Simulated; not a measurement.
Input of the run:

```
crystal:
  lattice:
    - [8.6961437644, 0.0, 0.0]
    - [0.0, 6.149102226, 0.0]
    - [0.0, 0.0, 27.2467078233]
  atoms:
    - { symbol: Al, position: [0.5, 0.75, 0.2936134542] }
    - { symbol: Al, position: [0.0, 0.75, 0.2936134542] }
    - { symbol: Sb, position: [0.25, 0.5, 0.2936134542] }
    - { symbol: Sb, position: [0.75, 0.5, 0.2936134542] }
    - { symbol: Al, position: [0.75, 0.25, 0.3734042295] }
    - { symbol: Al, position: [0.25, 0.25, 0.3734042295] }
    - { symbol: Sb, position: [0.5, 0.0, 0.3734042295] }
    - { symbol: Sb, position: [0.0, 0.0, 0.3734042295] }
    - { symbol: Al, position: [0.0, 0.7578550964, 0.4573401291] }
    - { symbol: Al, position: [0.5, 0.7578550964, 0.4573401291] }
    - { symbol: Sb, position: [0.75, 0.5085131296, 0.4526892744] }
    - { symbol: Sb, position: [0.25, 0.5085131296, 0.4526892744] }
    - { symbol: Al, position: [0.25, 0.1792697763, 0.513987986] }
    - { symbol: Al, position: [0.75, 0.1792697763, 0.513987986] }
    - { symbol: Sb, position: [0.0, -0.0306283105, 0.5432166625] }
    - { symbol: Sb, position: [0.5, -0.0306283105, 0.5432166625] }
    - { symbol: C, position: [0.1049472495, 0.0961403295, 0.6320127114] }
    - { symbol: Si, position: [0.1049472495, 0.0961403295, 0.7005127303] }
    - { symbol: H, position: [0.2083295075, 0.1831220905, 0.6184551101] }
    - { symbol: H, position: [0.0, 0.1792697763, 0.6184551101] }
    - { symbol: H, position: [0.1065278003, -0.0739469265, 0.6184551101] }
    - { symbol: H, position: [0.2440815449, -0.0140483438, 0.7184525123] }
    - { symbol: H, position: [-0.0320944029, -0.0191466239, 0.7184525123] }
    - { symbol: H, position: [0.1028616976, 0.3216509101, 0.7184525123] }
basis:
  ecutwfc: 420
kpoints:
  mp_grid: { grid: [2, 3, 1] }
hamiltonian:
  xc: pbe
  dispersion: d3bj
scf:
  occupations: { method: gaussian, width: 0.05 }
output:
  forces: true
  eigenvalues: true
  write_density: true
  write_potential: true
  elf: true
  volumetric_format: npy
relax:
  adjacent_minimum: "off"
  f_tol: 0.04
  max_steps: 100
  constraints: [{ sites: [0, 1, 2, 3, 4, 5, 6, 7] }]
efield:
  axis: 3
  dipole_correction: true
  ramp_width: 0.04
```

Launched with:
```bash
dft run input.yaml --threads 4 --pin off --max-ram 10240MiB --backend cpu --events-out ev --progress --plain --runs-dir out
```

What does the potential across the slab give for the band edges against vacuum?

From the vacuum level at the right face the ionisation potential is 4.04 eV and the electron affinity 3.39 eV; at the left face they are 4.71 and 4.06 eV. The slab's gap, their difference before rounding, is 0.65 eV. The vacuum level is 0.67 eV higher at the left than at the right, so the slab carries a dipole along its normal; the ramp in the vacuum, at or near the edge of the plot, is the dipole correction that keeps each side flat. Some atoms were held fixed in the relaxation, which can itself make the faces differ. The outermost atoms are 9.9 Å apart, which leaves 17.4 Å of vacuum in a cell 27.2 Å high.

Spin-orbit coupling is left out, which matters for Sb.

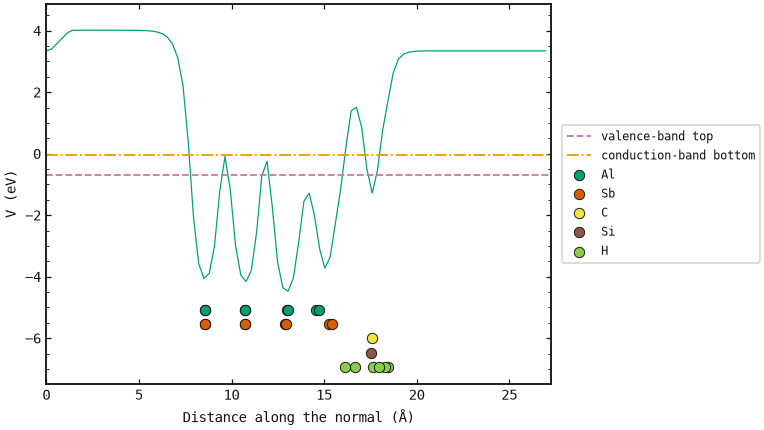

Plane-averaged electrostatic potential energy of an electron across the slab; circles at the bottom mark the heights of the atoms (positions after relaxation).

The PBE+D3(BJ) relaxation behind this (24 atoms in its input) took 32 min of wall time on 4 threads of Arm Neoverse V2, with a peak memory of 2.6 GiB. The host was shared with other jobs. The program was a development build.
